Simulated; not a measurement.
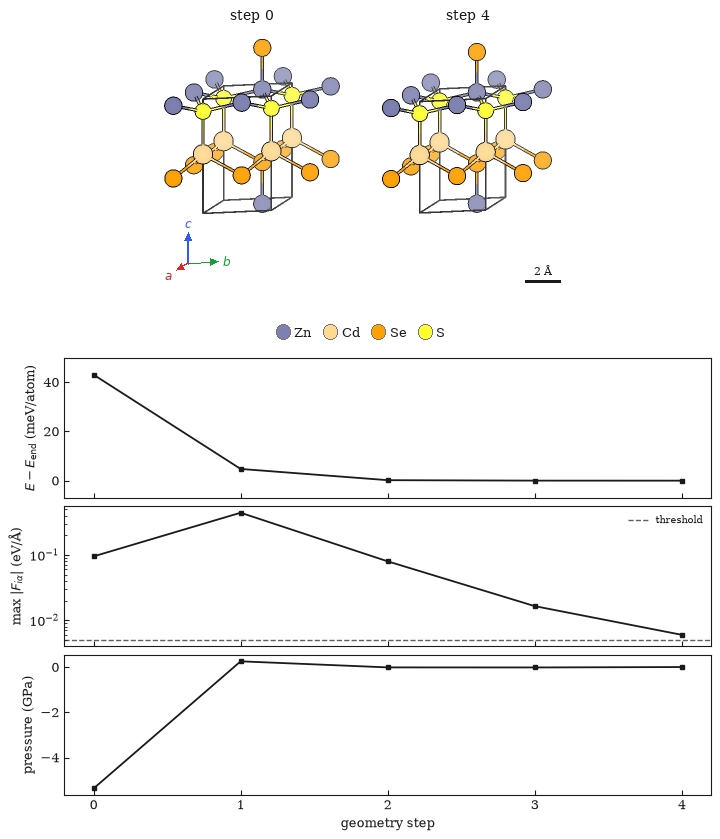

First and last geometry of a relaxation of solid ZnCdSeS (set up in P3m1), with the history of the run. The picture is a ball-and-stick view of the cell of the calculation, seen slightly off an axis.

Theory: DFT LDA, scalar-relativistic, plane waves, PAW.

Input file:
```yaml
crystal:
  lattice:
    - [4.1075228786, 0.0, 0.0]
    - [-2.0537614393, 3.5572191595, 0.0]
    - [0.0, 0.0, 6.827649]
  atoms:
    - { symbol: Zn, position: [0.33333333, 0.66666667, 0.989503] }
    - { symbol: Cd, position: [0.0, 0.0, 0.51697] }
    - { symbol: Se, position: [0.33333333, 0.66666667, 0.353565] }
    - { symbol: S, position: [0.0, 0.0, 0.891962] }
basis:
  ecutwfc: 420
kpoints:
  mp_grid: { grid: [12, 12, 6] }
hamiltonian:
  xc: lda
scf:
  occupations: { method: gaussian, width: 0.02 }
output:
  forces: true
  stress: true
  eigenvalues: true
relax:
  adjacent_minimum: "off"
  f_tol: 0.005
  max_steps: 80
  cell: { stress_tol: 0.05 }
```

Question: Did the run converge, and what did it change?

Answer: The run was cut off at its time limit before it had confirmed the relaxation, so the last structure need not be the relaxed one. Over 4 geometry steps the energy falls by 43.0 meV per atom. Largest force component: 0.095 eV/Å at the start, 0.006 eV/Å at the end. Pressure: −5.37 GPa at the start and 0.00 GPa at the end. Cd2 moves most relative to the cell: 0.018 Å along +c. By element the largest moves are Cd 0.018 Å, Se 0.016 Å, Zn 0.002 Å, S 0.001 Å. The drawn cell changes as follows: a = b 4.108 → 3.960 Å (−3.6 %), c 6.828 → 6.651 Å (−2.6 %); the volume changes by −9.4 %. Among the contacts that change: Zn1–S4 2.463 → 2.376 Å, Cd2–S4 2.560 → 2.477 Å, Zn1–Se3 2.486 → 2.407 Å, Cd2–Se3 2.621 → 2.546 Å. The space group stays P3m1 (No. 156). The run took roughly 3 core-minutes on a shared host.

```
step  E − E(0), meV/atom  largest force component, eV/Å  pressure, GPa  volume, Å³/atom
   0                0.00                         0.0950          -5.37           24.940
   1              -38.29                         0.4427           0.26           22.676
   2              -42.85                         0.0797          -0.01           22.600
   3              -43.03                         0.0164          -0.02           22.595
   4              -43.04                         0.0060           0.00           22.586
```
